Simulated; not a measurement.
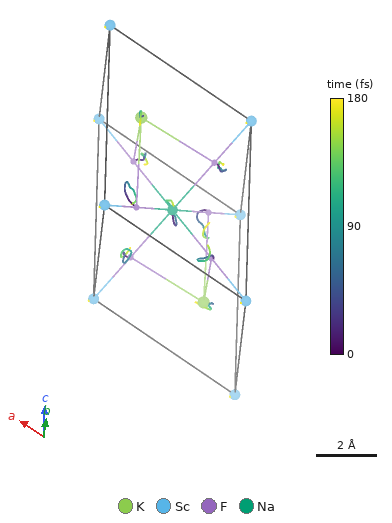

Molecular dynamics of a 10-atom cell of K2NaScF6 (set up in Fm-3m), 180 fs long. Lines trace each atom's path, coloured by time; spheres stand at the starting positions. Seen from a free direction in the reduced simulation cell.

Computed with an electronic-structure code, DFT, PAW plane waves, PBE. Run with plane-wave cutoff 420 eV; k-point mesh 3 × 3 × 3; Gaussian smearing 0.1 eV; Langevin thermostat (NVT); set temperature 2000 K; time step 3 fs.

The input:
```yaml
crystal:
  lattice:
    - [0.0, 4.260331, 4.260331]
    - [4.260331, 0.0, 4.260331]
    - [4.260331, 4.260331, 0.0]
  atoms:
    - { symbol: K, position: [0.25, 0.25, 0.25] }
    - { symbol: K, position: [0.75, 0.75, 0.75] }
    - { symbol: Sc, position: [0.0, 0.0, 0.0] }
    - { symbol: F, position: [0.7658, 0.2342, 0.2342] }
    - { symbol: F, position: [0.2342, 0.7658, 0.2342] }
    - { symbol: F, position: [0.2342, 0.7658, 0.7658] }
    - { symbol: F, position: [0.7658, 0.2342, 0.7658] }
    - { symbol: F, position: [0.2342, 0.2342, 0.7658] }
    - { symbol: F, position: [0.7658, 0.7658, 0.2342] }
    - { symbol: Na, position: [0.5, 0.5, 0.5] }
kpoints:
  mp_grid: { grid: [3, 3, 3] }
magnetization:
  spin_polarized: false
scf:
  occupations: { method: gaussian, width: 0.1 }
hamiltonian:
  pseudopotentials: { kind: paw }
  xc: pbe
basis:
  ecutwfc: 420
md:
  timestep: 3.0
  n_steps: 60
  ensemble: nvt_langevin
  temperature: 2000.0
  initial_velocities: maxwell_boltzmann
  seed: 949075
```

Run as
```bash
dft run input.yaml --threads 2 --pin off --max-ram 2560MiB --backend cpu --events-out ev --progress --plain --runs-dir out
```

Q: What do the traces tell about the motion?

A: In the second half of the run the atoms are, in the root-mean-square, this far from where they began (common drift taken out): F 0.54 Å, K 0.31 Å, Na 0.31 Å, Sc 0.17 Å. Against the typical shortest distance between atoms in the first frame, about 2.0 Å these are wide excursions, but the first-neighbour bonds of the start all hold: the network flexes, or its layers or units shift against each other, without breaking.

Timing: the run behind this (10 atoms in its input) needed 7.7 min (wall time) on 2 threads of Arm Neoverse N1, with a peak memory of 0.6 GiB. The host was shared with other jobs. The program was a development build.
